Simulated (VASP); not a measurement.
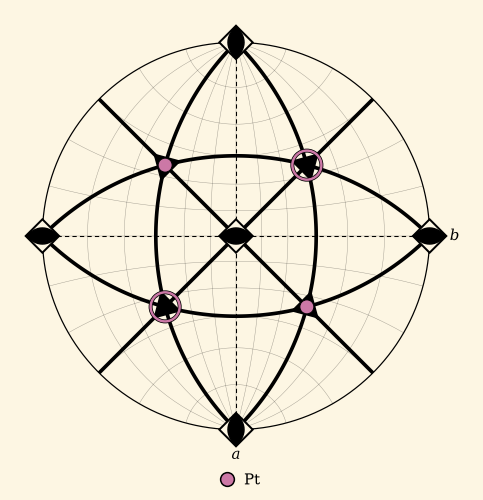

For In2Pt, an entry of the Crystallography Open Database, as set up for an electronic-structure calculation: directions from one indium atom at (1/4, 1/4, 3/4) to its bonded neighbours, in stereographic projection down c (filled: above the plane of the page or in it, open: below). Geometry calculated from the standardised cell; symmetry tolerance 0.002 Å.

Neighbours are counted up to 3.09 Å for Pt. The symmetry elements of the site are drawn in: heavy lines are mirror planes (a heavy rim: a mirror in the plane of the page); lens, triangle, square and hexagon are 2-, 3-, 4- and 6-fold axes, a lens in an open square is −4, a triangle in an open hexagon −6; thin dashed diameters join the ends of axes that lie in the page; a small open circle marks inversion.

```yaml
crystal:
  lattice:
    - [6.36400, 0.00000, 0.00000]
    - [0.00000, 6.36400, 0.00000]
    - [0.00000, 0.00000, 6.36400]
  atoms:
    - { symbol: Pt, position: [0.00000, 0.00000, 0.00000] }
    - { symbol: In, position: [0.25000, 0.25000, 0.75000] }
    - { symbol: In, position: [0.25000, 0.75000, 0.75000] }
    - { symbol: Pt, position: [0.00000, 0.50000, 0.50000] }
    - { symbol: In, position: [0.25000, 0.75000, 0.25000] }
    - { symbol: In, position: [0.25000, 0.25000, 0.25000] }
    - { symbol: Pt, position: [0.50000, 0.00000, 0.50000] }
    - { symbol: In, position: [0.75000, 0.25000, 0.25000] }
    - { symbol: In, position: [0.75000, 0.75000, 0.25000] }
    - { symbol: Pt, position: [0.50000, 0.50000, 0.00000] }
    - { symbol: In, position: [0.75000, 0.75000, 0.75000] }
    - { symbol: In, position: [0.75000, 0.25000, 0.75000] }
```

Question: How many neighbours are there, and at what angles?

Answer: 4: 4 Pt at 2.76 Å. Angles between bonds: 109° (6×).

Question: What is the site's symmetry in the crystal?

Answer: Point group -43m (Td), order 24: three −4 axes, four threefold axes, six mirror planes. In No. 225, Fm-3m this is Wyckoff position 8c.

The PBE single point behind this (3 atoms in its input) took 43 s of wall time on one MPI rank of Intel Xeon Platinum 8375C (Ice Lake). Launch command: `mpirun -np 1 vasp_std > vasp.out`. The host was shared with other jobs, which can slow a run.
